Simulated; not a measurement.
The coordinates of a crystal:

```yaml
crystal:
  lattice:
    - [3.70109, 0.00000, 0.00000]
    - [-1.85055, 3.20524, 0.00000]
    - [0.00000, 0.00000, 8.78773]
  atoms:
    - { symbol: Zr, position: [0.00000, 0.00000, 0.00000] }
    - { symbol: S, position: [0.66667, 0.33333, 0.83333] }
    - { symbol: Zr, position: [0.66667, 0.33333, 0.33333] }
    - { symbol: S, position: [0.33333, 0.66667, 0.16667] }
    - { symbol: Zr, position: [0.33333, 0.66667, 0.66667] }
    - { symbol: S, position: [0.00000, 0.00000, 0.50000] }
```

Work out the structure from the coordinates.

Answer. The material is ZrS. Space group: R-3m (No. 166). Lattice: rhombohedral (trigonal R). Cell content 3 Zr, 3 S; Z = 3. Each Zr has six S in an octahedral arrangement at 2.59 Å. S sits among six Zr in an octahedral arrangement at 2.59 Å. Some metal-metal contacts may not be counted. The bonds build a three-dimensional framework.

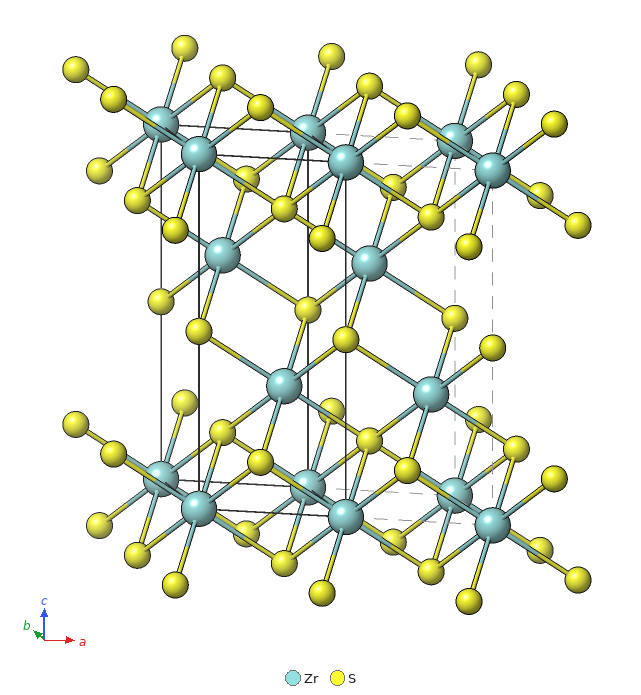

Ball-and-stick drawing of the structure, looking slightly off an axis. Solid lines give the conventional unit cell, repeated here 2×1×1 times. Some neighbours outside the box are added.

Provenance: a structure based on an entry of the Crystallography Open Database. The cell was then strained or its atoms displaced on purpose. The program was used for an electronic-structure calculation on it.

The PBEsol single point behind this (2 atoms in its input) took 7.2 s (wall time) on one thread (processor not recorded). The program was a development build.
